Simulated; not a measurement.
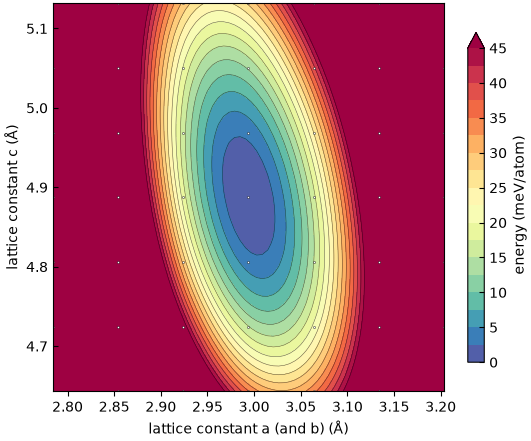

Ti2O (P-3m1, No. 164; 3 atoms in the cell). 
- The energy is mapped over the lattice constants a and c of the conventional cell.
- First axis: lattice constant a (and b). Second axis: lattice constant c.
- Nothing is relaxed (fractional coordinates fixed).
- Grid: 7 × 7 points.
- Points are written as (first, second).
- Energies are in meV/atom, from the lowest grid point.
- The runs have no spin polarisation; a magnetic state may lie lower.
- Method: DFT PBE+U, scalar-relativistic, plane waves, PAW. Settings: cutoff 520 eV, k-mesh 15×15×8 in the order of the run's cell vectors, gaussian smearing 0.15 eV, U_eff Ti 4 eV, no spin polarisation.

In the figure: filled contours, dots at the grid points, one colour for all values above the top of the scale. Between grid points the surface is interpolated.

Q: Estimate the position of the minimum and the force constants in these coordinates.

A: The interpolated minimum is at lattice constant a (and b) ≈ 2.994 Å, lattice constant c ≈ 4.887 Å. The curvatures there are about 22 eV/Å² and 3.1 eV/Å², with a cross term of about 3 eV/Å² (per cell of 3 atoms). Round the minimum the valley is somewhat tilted: raising lattice constant a (and b) shifts the best value of lattice constant c downwards (coupling k₁₂/√(k₁₁k₂₂) about 0.4).

PAW datasets: the set soft_1.

The run behind this (3 atoms in its input) took 13 min (wall time) on 2 threads of Arm Neoverse N1. Launch command: `dft run input.yaml --threads 2 --pin off --max-ram 4096MiB --backend cpu --events-out ev --progress --plain --runs-dir out`. The host was shared, so the time is rough. The program was a development build.
